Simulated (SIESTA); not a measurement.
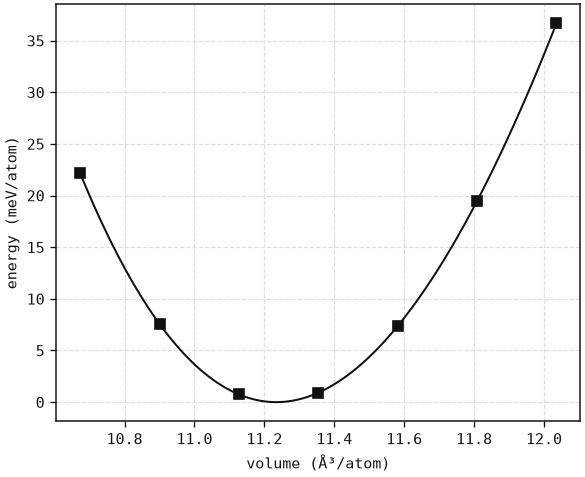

The plot gives the computed energy against volume for TiO₂, space group I4_1/amd (No. 141).

Starting cell:
```
CELL_PARAMETERS angstrom
-1.89210 1.89210 4.75730
1.89210 -1.89210 4.75730
1.89210 1.89210 -4.75730
ATOMIC_POSITIONS crystal
Ti 0.75000 0.25000 0.50000
Ti 0.00000 0.00000 0.00000
O 0.79190 0.79190 0.00000
O 0.54190 0.04190 0.50000
O 0.95810 0.45810 0.50000
O 0.20810 0.20810 0.00000
```

How it was computed, with SIESTA 5.4.2: DFT in numerical atomic orbitals with pseudopotentials, no spin polarisation; energies at scaled volumes of the given cell, shape and fractions fixed, counted from the fit's minimum, third-order Birch-Murnaghan fit. Level: LDA.

k mesh 7×7×7; occupations Fermi–Dirac; smearing width 0.05 eV; potentials PseudoDojo 0.4 standard, converted to PSML, two zetas on semicore shells; program settings basis DZP, mesh cutoff 800 Ry.

This calculation gives: equilibrium volume 11.23 Å³/atom and bulk modulus 232 GPa.

Now the level changes from LDA to vdW-DF-cx. What happens?

The equilibrium volume rises from 11.23 to 11.58 Å³/atom (+3.1 %) and the bulk modulus falls from 232 to 213 GPa (−8.2 %).

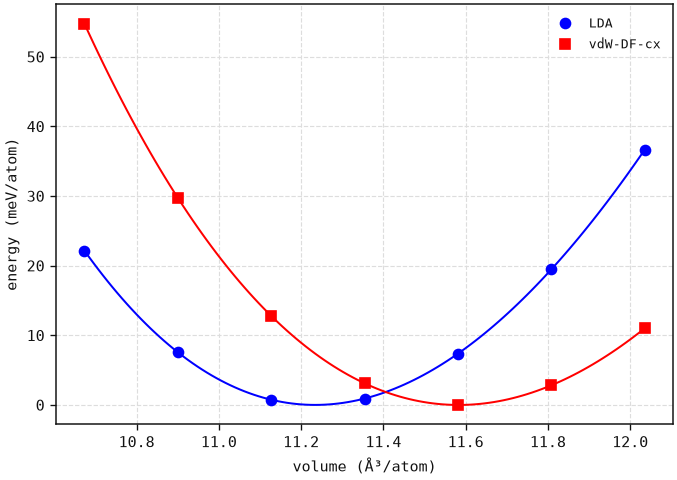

The two results together.

For LDA, limits of the calculation: mulliken charges of long orbitals; the atomic fractions, and in a volume scan the shape, are frozen while scaling, which makes layered, chain and framework solids too stiff.

For vdW-DF-cx, limits of the calculation: the atomic fractions, and in a volume scan the shape, are frozen while scaling, which makes layered, chain and framework solids too stiff.

V0 and the bulk modulus come from third-order Birch–Murnaghan fits.

Wall times with 6 atoms in the input: LDA single point (7 runs), 80 s to 1.8 min each on one thread of Intel Xeon 6975P-C (Granite Rapids); LDA equation of state, 11 min on one thread of Intel Xeon 6975P-C (Granite Rapids); vdW-DF-cx equation of state, 38 min on one thread of AMD EPYC 7571. Each time covers all that its run computed. The hosts were shared with other jobs.
